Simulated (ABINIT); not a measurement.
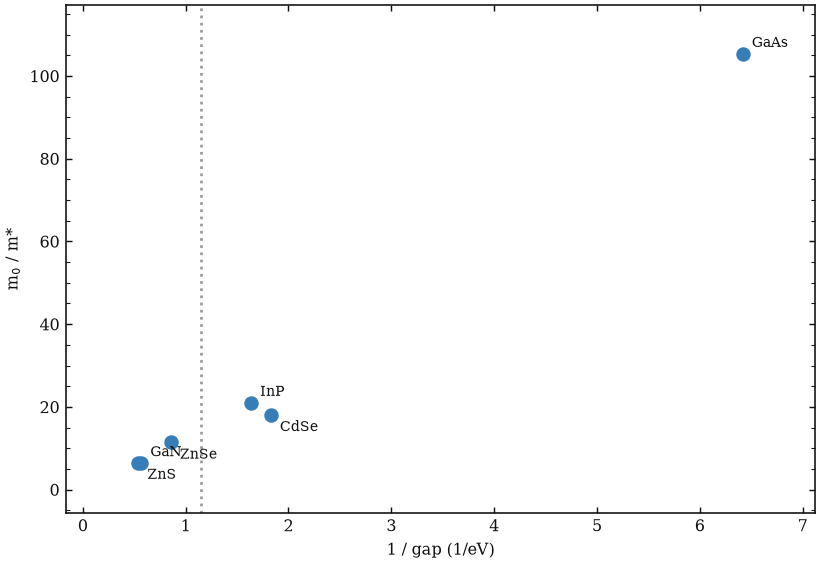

Inverse electron mass at the conduction-band bottom at Γ (harmonic mean of the principal masses, from density-functional perturbation theory in ABINIT) against the inverse direct gap on the same cell, functional and potentials, for zincblende compounds. No spin polarisation, no spin-orbit coupling; potentials: PseudoDojo NC SR LDA v0.4.1 standard, PseudoDojo NC SR PBE v0.4 stringent, PseudoDojo NC SR PBE v0.4.1 standard, PseudoDojo NC SR PBE v0.5 stringent, PseudoDojo NC SR PBEsol v0.4 stringent and PseudoDojo NC SR PBEsol v0.4.1 standard.

```
compound  functional  a (Å)  gap at Γ (eV)   m*/m0
    GaAs         PBE  5.747          0.156  0.0095
    CdSe         PBE  6.141          0.547   0.055
     InP      PBEsol  5.861          0.611   0.048
    ZnSe      PBEsol  5.668          1.168   0.088
     GaN         PBE  4.507          1.759   0.158
     ZnS         LDA  5.404          1.851   0.153
```

CdTe (PBE, a = 6.410 Å) has a gap of 0.867 eV (dotted line). Estimate its electron mass.

The two-band k·p rule m0/m* = 1 + Ep/Eg turns each pair into an energy Ep: GaAs 16.2, CdSe 9.3, InP 12.2, ZnSe 12.2, GaN 9.4 and ZnS 10.3 eV, with a median of 11.2 eV. Ep varies from compound to compound, so the gap fixes the mass only roughly. With the median, m*/m0 = 1/(1 + 11.2/0.867) = 0.072. The run gives 0.069 (Ep = 11.7 eV), so the estimate is 4 % high.

This Ep is only what the two-band rule gives at this level of theory; tabulated Kane energies are larger. An understated gap makes such a mass too light. Spin-orbit coupling is left out, which matters for Te, In, Se and As. The usual form of CdSe is wurtzite, though both occur. The usual form of GaN is wurtzite.

Time and hardware: 14 timed runs behind this (inputs of 2 atoms) took 19 s to 7.5 min of wall time each (median 47 s), on 1 to 4 threads or MPI ranks of various AMD EPYC, Arm Neoverse and Intel Xeon processors. For example: LDA single point, 27 s on one thread; PBEsol single point (2 runs), 21 to 39 s each on 1 to 4 threads or MPI ranks; PBE single point (4 runs), 19 s to 2.2 min each on 1 to 4 threads or MPI ranks. Launch command of the longest: `abinit run.abi > log 2>&1`. Each time covers all that its run computed. The hosts were shared with other jobs, which can slow a run.
